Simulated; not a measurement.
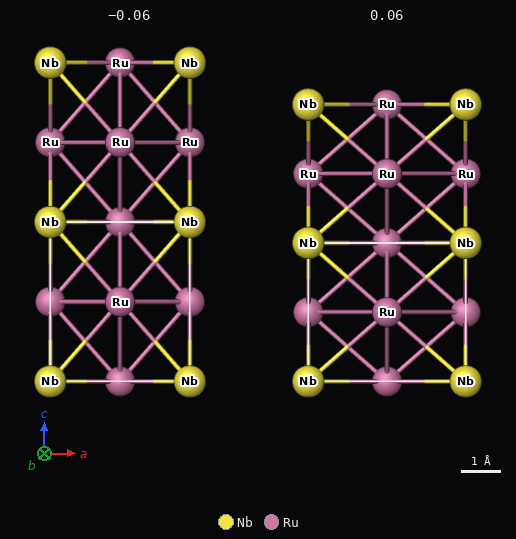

A crystal of NbRu3 (set up in Pm-3m), under biaxial strain in the a–b plane (c relaxed, atoms fixed by symmetry), with energies (extrapolated to zero smearing) counted from the relaxed crystal, which is the row at zero. The picture shows the first and the last member. Style: ball-and-stick. Shown: the cell of the calculation, repeated 1 × 1 × 2 with one cell outlined, along the b axis.

Computed with an electronic-structure code: DFT PBEsol, scalar-relativistic, plane waves, PAW. (plane-wave cutoff 420 eV; k-point mesh 14 × 14 × 14; occupations gaussian; smearing width 0.1 eV; no spin polarisation; force threshold 0.008 eV/Å)

| strain | energy (meV/atom) | a (Å) | c (Å) |
| --- | --- | --- | --- |
| −0.06 | 146.54 | 3.620 | 4.134 |
| −0.04 | 61.59 | 3.697 | 4.040 |
| −0.02 | 15.17 | 3.774 | 3.939 |
| 0.0 | 0.00 | 3.851 | 3.851 |
| 0.02 | ? | ? | ? |
| 0.04 | 48.76 | 4.005 | 3.678 |
| 0.06 | 100.44 | 4.082 | 3.591 |

**Fill in the missing row.**

A parabola through three neighbouring rows (0.0, 0.04, 0.06) gives, with Lagrange weights, (0.3333)(0.00) + (1.0000)(48.76) + (−0.3333)(100.44) = 15.28 meV/atom. The calculation gives 13.07 meV/atom (a = 3.928 Å, c = 3.768 Å). The estimate is 2.21 meV/atom too high. From the first member to the last: Ru–Ru 2.560 → 2.887 Å, Nb–Ru 2.560 → 2.887 Å, Nb–Ru 2.747 → 2.718 Å.

The whole series:

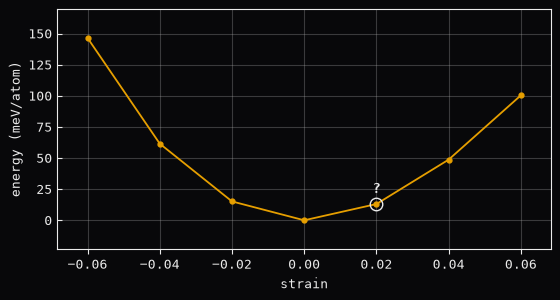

Whether another phase lies lower wasn't checked.

Wall time of the runs with 4 atoms in the input, where recorded: PBEsol single point, 12 s; PBEsol cell relaxation (6 runs), 2.9 to 4 min each. They ran on one thread of Arm Neoverse V1. Launch command: `dft run input.yaml --threads 1 --pin off --max-ram 2560MiB --backend cpu --events-out ev --progress --plain --runs-dir out`. This isn't a like-for-like benchmark. The hosts were shared, so the times are rough. The program was a development build.
